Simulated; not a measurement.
Geometry relaxation, with input and output: W3N4 (part 2 of 2)

W3N4 (7 atoms in the cell); DFT, PBE, plane waves, PAW, no spin polarisation; cutoff 420 eV, 8×8×8 k-mesh, Gaussian smearing of 2 eV. The structure derives from an entry of the Crystallography Open Database. Some settings of this run were made unusual or wrong on purpose.

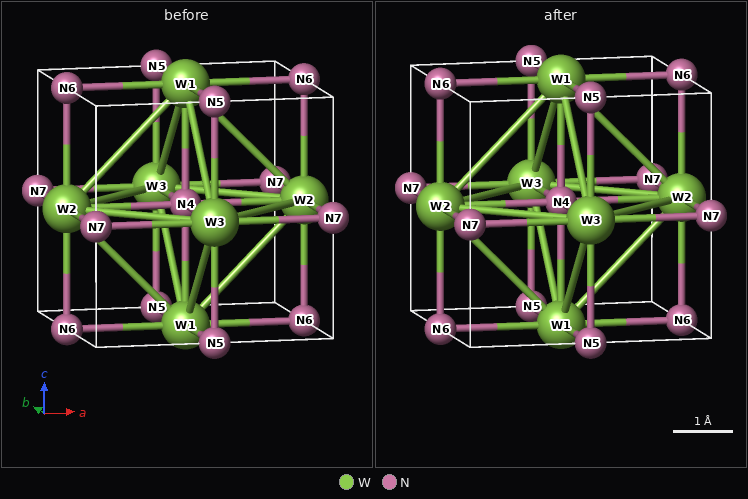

Before (left) and after (right) the relaxation, at one scale (ball-and-stick view of the cell of the calculation, seen slightly off an axis). Over 4 geometry steps the energy falls by 37.7 meV per atom. All forces vanish by symmetry, so only the cell relaxes. The pressure goes from 20.27 to 3.01 GPa. 1 further SCF at an unchanged geometry re-selected the plane-wave basis for the new cell. No atom moves by more than 0.005 Å relative to the cell. The drawn cell changes as follows: a = b = c 4.176 → 4.247 Å (+1.7 %); the volume changes by +5.2 %. Distances before and after: W1–W2 2.953 → 3.003 Å, W1–N4 2.088 → 2.124 Å. The space group stays Pm-3m (No. 221). The energy change given includes the shifts at the re-selections in mid-walk, which come without any move. A last SCF at the same geometry on a re-selected plane-wave basis shifts the energy by next to nothing (0.0 meV per atom). (Atoms are counted from 1 in the order of the input.)

```
basis re-selected at this cell: Δ(F+E_penalty+E_count) = -1.166e-4 eV, ΔP = +0.001 GPa vs the last step (what re-selecting the basis moved, of the pressure what is left beyond the Pulay correction that the steps carried, after the strain that the cell walked since its last selection, with what the two solves' SCF thresholds leave and, on support functions, any second-order correction that the steps lacked; it is no measure of the basis error at this ecutwfc). This SCF's stress stands 6.11e-3 GPa from its target on what of the cell is left free (relax.cell.stress_tol is 8.00e-2 GPa) and its largest allowed force component is 6.08e-30 eV/Å (relax.f_tol is 8.00e-3 eV/Å): within both
SCF converged after 5 iterations
Free energy (F): -32694.083546 eV
Harris-Foulkes:  -32694.083546 eV  (|F-HF|=2.55e-11)
Internal energy: -32687.434656 eV  (E = F + TS)
E sigma→0 (E₀):  -32690.759101 eV
Entropy (-TS):   -6.648890 eV (-949.841 meV/atom)
Fermi energy:    18.041690 eV
--- Per-component energies (eV) ---
  E_band       = -314.417626
  E_kinetic    = 1877.546068
  E_local      = -3036.089715  (includes V_loc(G=0)·N_el)
  E_nonlocal   = 183.700699
  E_hartree    = 1065.691816
  E_xc         = -1039.464608
  E_vxc        = -1019.786499  (∫ρ·V_xc dr)
  E_paw        = -26196.259967  (= ΣΔE_a)
  E_vpaw       = -451.172101  (= ΣTr[D̂ρ^β])
  E_aug_tail   = 0.000195  (compensation charges beyond the density's cutoff)
  E_ewald      = -5542.559143
  E_smearing   = -6.648890  (= −TS)
  E_closure    = 0.000000  (closes the sum)
  Σ components = -32694.083546   (vs F -32694.083546, Δ=0.00e0)
--- Forces (eV/Å), atoms counted from 1 ---
  atom   1  W     -0.00000000     0.00000000    -0.00000000
  atom   2  W      0.00000000    -0.00000000     0.00000000
  atom   3  W     -0.00000000    -0.00000000    -0.00000000
  atom   4  N      0.00000000     0.00000000     0.00000000
  atom   5  N     -0.00000000     0.00000000     0.00000000
  atom   6  N     -0.00000000     0.00000000    -0.00000000
  atom   7  N      0.00000000     0.00000000     0.00000000
  max |Σ_I F_I| component: 5.32e-30 eV/Å
--- Stress (GPa, compression-positive) ---
        3.006108      -0.000000       0.000000
       -0.000000       3.006108      -0.000000
       -0.000000      -0.000000       3.006108
  P = ⅓ Tr σ = 3.0061 GPa (30.061 kbar)
--- Band table (eV; the first three rows and the last of 35) ---
  k-point 0: bands = ["-57.1987", "-57.1402", "-57.1402", "-21.8067", "-21.8067", "-21.8067", "-21.3618", "-21.3618", "-21.3618", "-21.2599", "-21.2599", "-21.2599", "-0.8471", "1.3927", "2.3945", "2.3945", "11.9385", "11.9385", "11.9385", "13.1910", "13.1910", "13.1910", "14.2706", "14.2706", "14.2706", "14.9927", "14.9927", "14.9927", "16.3511", "16.3511", "16.3511", "17.6381", "17.6381", "17.6381", "18.1456", "18.1456", "19.7459", "20.9530", "20.9530", "20.9530", "21.7756", "21.8643", "21.8643", "23.2081", "26.0255", "26.0255"]
  k-point 1: bands = ["-57.1967", "-57.1421", "-57.1401", "-21.7970", "-21.7970", "-21.7918", "-21.3649", "-21.3649", "-21.3639", "-21.2815", "-21.2668", "-21.2668", "-0.7379", "1.4804", "2.3969", "2.5033", "11.5365", "11.8680", "11.8680", "12.9003", "12.9003", "13.2356", "13.5656", "14.2852", "14.5865", "14.5865", "15.1930", "15.1930", "15.9278", "15.9506", "15.9506", "17.5279", "18.1746", "18.1746", "18.2026", "19.0606", "20.1140", "20.8489", "20.8489", "20.9541", "22.0051", "22.0303", "22.1548", "23.3278", "26.2716", "26.3774"]
  k-point 2: bands = ["-57.1912", "-57.1476", "-57.1401", "-21.7719", "-21.7719", "-21.7497", "-21.3756", "-21.3756", "-21.3692", "-21.3399", "-21.2823", "-21.2823", "-0.4559", "1.7037", "2.4009", "2.7864", "10.6337", "11.6974", "11.6974", "12.2431", "12.5428", "12.5428", "12.9622", "13.3508", "14.7076", "14.7076", "15.3970", "15.3970", "15.5084", "16.0839", "16.0839", "17.2603", "18.2975", "19.0538", "19.0538", "20.1858", "20.4853", "20.4853", "20.5015", "20.9567", "22.3136", "22.3472", "22.7131", "23.9318", "27.1575", "27.3474"]
  k-point 34: bands = ["-57.1595", "-57.1595", "-57.1595", "-22.1573", "-21.6563", "-21.6563", "-21.6563", "-21.3835", "-21.3835", "-21.1653", "-21.1653", "-21.1653", "1.7347", "3.7903", "3.7903", "3.7903", "7.8997", "7.8997", "7.8997", "10.2020", "10.8988", "10.8988", "10.8988", "11.0135", "11.0135", "11.0135", "15.6812", "15.6812", "19.4542", "19.4542", "19.4542", "19.9379", "19.9379", "19.9379", "20.8433", "20.8433", "21.1427", "23.6724", "24.1830", "24.1830", "24.1830", "25.7579", "25.7579", "25.7579", "26.4467", "26.4467"]
--- Relaxed structure (5 steps of the walk, 5 accepted, 2 SCFs on fresh bases) ---
  F+E_penalty+E_count = -32694.08354551 eV   max|allowed force component| = 6.076e-30 eV/Å   (the final SCF, on the basis selected at the relaxed cell)
  cell:  # Å, volume = 76.6123 Å³
    - [4.247168444449227, -1.9179052362856225e-33, -5.095689644524561e-34]
    - [-1.9179052362856225e-33, 4.247168444449227, -1.6049416203226965e-35]
    - [-5.095689644524561e-34, -1.6049416203226965e-35, 4.247168444449227]
  atoms:
    - { symbol: W, position: [0.5, 0.5, -8.577682394465388e-39] }
    - { symbol: W, position: [2.787746778545343e-37, 0.5, 0.5] }
    - { symbol: W, position: [0.5, 1.5868712428878622e-37, 0.5] }
    - { symbol: N, position: [0.5, 0.5, 0.5] }
    - { symbol: N, position: [0.5, -1.7155364792001249e-37, 2.144420598841394e-38] }
    - { symbol: N, position: [-3.6455150183018156e-38, 0.5, -6.86214591615063e-38] }
    - { symbol: N, position: [-8.770680249211513e-37, -1.1150987115641643e-37, 0.5] }
```

## Trajectory as extended XYZ (Å, eV, eV/Å), 7 frames, from step=1 to step=7
```
7
Lattice="4.1765 0.0000 0.0000 0.0000 4.1765 0.0000 0.0000 0.0000 4.1765" Properties=species:S:1:pos:R:3:forces:R:3 step=1 energy=-32693.81986 pressure_GPa=20.27
W     2.0882    2.0882    0.0000    0.0000   0.0000   0.0000
W     0.0000    2.0882    2.0882    0.0000   0.0000   0.0000
W     2.0882    0.0000    2.0882    0.0000   0.0000   0.0000
N     2.0882    2.0882    2.0882    0.0000   0.0000   0.0000
N     2.0882    0.0000    0.0000    0.0000   0.0000   0.0000
N     0.0000    2.0882    0.0000    0.0000   0.0000   0.0000
N     0.0000    0.0000    2.0882    0.0000   0.0000   0.0000
7
Lattice="4.2562 0.0000 0.0000 0.0000 4.2562 0.0000 0.0000 0.0000 4.2562" Properties=species:S:1:pos:R:3:forces:R:3 step=2 energy=-32694.07119 pressure_GPa=0.75
W     2.1281    2.1281    0.0000    0.0000   0.0000   0.0000
W     0.0000    2.1281    2.1281    0.0000   0.0000   0.0000
W     2.1281    0.0000    2.1281    0.0000   0.0000   0.0000
N     2.1281    2.1281    2.1281    0.0000   0.0000   0.0000
N     2.1281    0.0000    0.0000    0.0000   0.0000   0.0000
N     0.0000    2.1281    0.0000    0.0000   0.0000   0.0000
N     0.0000    0.0000    2.1281    0.0000   0.0000   0.0000
7
Lattice="4.2467 0.0000 0.0000 0.0000 4.2467 0.0000 0.0000 0.0000 4.2467" Properties=species:S:1:pos:R:3:forces:R:3 step=3 energy=-32694.06717 pressure_GPa=2.81
W     2.1233    2.1233    0.0000    0.0000   0.0000   0.0000
W     0.0000    2.1233    2.1233    0.0000   0.0000   0.0000
W     2.1233    0.0000    2.1233    0.0000   0.0000   0.0000
N     2.1233    2.1233    2.1233    0.0000   0.0000   0.0000
N     2.1233    0.0000    0.0000    0.0000   0.0000   0.0000
N     0.0000    2.1233    0.0000    0.0000   0.0000   0.0000
N     0.0000    0.0000    2.1233    0.0000   0.0000   0.0000
7
Lattice="4.2458 0.0000 0.0000 0.0000 4.2458 0.0000 0.0000 0.0000 4.2458" Properties=species:S:1:pos:R:3:forces:R:3 step=4 energy=-32694.06646 pressure_GPa=3.00
W     2.1229    2.1229    0.0000    0.0000   0.0000   0.0000
W     0.0000    2.1229    2.1229    0.0000   0.0000   0.0000
W     2.1229    0.0000    2.1229    0.0000   0.0000   0.0000
N     2.1229    2.1229    2.1229    0.0000   0.0000   0.0000
N     2.1229    0.0000    0.0000    0.0000   0.0000   0.0000
N     0.0000    2.1229    0.0000    0.0000   0.0000   0.0000
N     0.0000    0.0000    2.1229    0.0000   0.0000   0.0000
7
Lattice="4.2458 0.0000 0.0000 0.0000 4.2458 0.0000 0.0000 0.0000 4.2458" Properties=species:S:1:pos:R:3:forces:R:3 step=5 energy=-32694.08222 pressure_GPa=3.30
W     2.1229    2.1229    0.0000    0.0000   0.0000   0.0000
W     0.0000    2.1229    2.1229    0.0000   0.0000   0.0000
W     2.1229    0.0000    2.1229    0.0000   0.0000   0.0000
N     2.1229    2.1229    2.1229    0.0000   0.0000   0.0000
N     2.1229    0.0000    0.0000    0.0000   0.0000   0.0000
N     0.0000    2.1229    0.0000    0.0000   0.0000   0.0000
N     0.0000    0.0000    2.1229    0.0000   0.0000   0.0000
7
Lattice="4.2472 0.0000 0.0000 0.0000 4.2472 0.0000 0.0000 0.0000 4.2472" Properties=species:S:1:pos:R:3:forces:R:3 step=6 energy=-32694.08343 pressure_GPa=3.00
W     2.1236    2.1236    0.0000    0.0000   0.0000   0.0000
W     0.0000    2.1236    2.1236    0.0000   0.0000   0.0000
W     2.1236    0.0000    2.1236    0.0000   0.0000   0.0000
N     2.1236    2.1236    2.1236    0.0000   0.0000   0.0000
N     2.1236    0.0000    0.0000    0.0000   0.0000   0.0000
N     0.0000    2.1236    0.0000    0.0000   0.0000   0.0000
N     0.0000    0.0000    2.1236    0.0000   0.0000   0.0000
7
Lattice="4.2472 0.0000 0.0000 0.0000 4.2472 0.0000 0.0000 0.0000 4.2472" Properties=species:S:1:pos:R:3:forces:R:3 step=7 energy=-32694.08355 pressure_GPa=3.01
W     2.1236    2.1236    0.0000    0.0000   0.0000   0.0000
W     0.0000    2.1236    2.1236    0.0000   0.0000   0.0000
W     2.1236    0.0000    2.1236    0.0000   0.0000   0.0000
N     2.1236    2.1236    2.1236    0.0000   0.0000   0.0000
N     2.1236    0.0000    0.0000    0.0000   0.0000   0.0000
N     0.0000    2.1236    0.0000    0.0000   0.0000   0.0000
N     0.0000    0.0000    2.1236    0.0000   0.0000   0.0000
```

The run was set up as follows.

## Input file
```yaml
crystal:
  lattice:
    - [4.1764882504, 0.0, 0.0]
    - [0.0, 4.1764882504, 0.0]
    - [0.0, 0.0, 4.1764882504]
  atoms:
    - { symbol: W, position: [0.5, 0.5, 0.0] }
    - { symbol: W, position: [0.0, 0.5, 0.5] }
    - { symbol: W, position: [0.5, 0.0, 0.5] }
    - { symbol: "N", position: [0.5, 0.5, 0.5] }
    - { symbol: "N", position: [0.5, 0.0, 0.0] }
    - { symbol: "N", position: [0.0, 0.5, 0.0] }
    - { symbol: "N", position: [0.0, 0.0, 0.5] }
basis:
  ecutwfc: 420
kpoints:
  mp_grid: { grid: [8, 8, 8] }
hamiltonian:
  xc: pbe
scf:
  occupations: { method: gaussian, width: 2.0 }
  max_iter: 75
output:
  forces: true
  eigenvalues: true
  stress: true
relax:
  adjacent_minimum: "off"
  f_tol: 0.008
  max_steps: 50
  cell: { stress_tol: 0.08, p_target: 3.0 }
```

Command:
```bash
dft run input.yaml --threads 2 --pin off --max-ram 5120MiB --backend cpu --events-out ev --progress --plain --runs-dir out
```

## Outcome

- outcome: converged
- space group (tolerance 0.01 Å): Pm-3m (221)
- electrons treated: 62
- free energy: −32694.0835 eV
- Fermi energy: 18.042 eV
- gap on the k-point mesh: none (metallic)
- pressure: 3.01 GPa
- final volume: 76.61 Å³
- largest force (length of the vector) at the end: under 0.001 eV/Å
- final cell: a = 4.247 Å, b = 4.247 Å, c = 4.247 Å, α = 90.00°, β = 90.00°, γ = 90.00°
- hardware: 2 threads of Intel Xeon @ 2.50GHz (Skylake/Cascade Lake), 192 GiB of memory available, shared host
- wall time: 31 s (CPU time 58 s)
- peak memory: 0.48 GiB

## What went wrong

A setting was made wrong on purpose: a smearing of electronvolts (`scf.occupations`). So wide a smearing fills empty bands and washes out gaps and moments. The run converged all the same; its numbers are those of the faulty input and shouldn't be used.
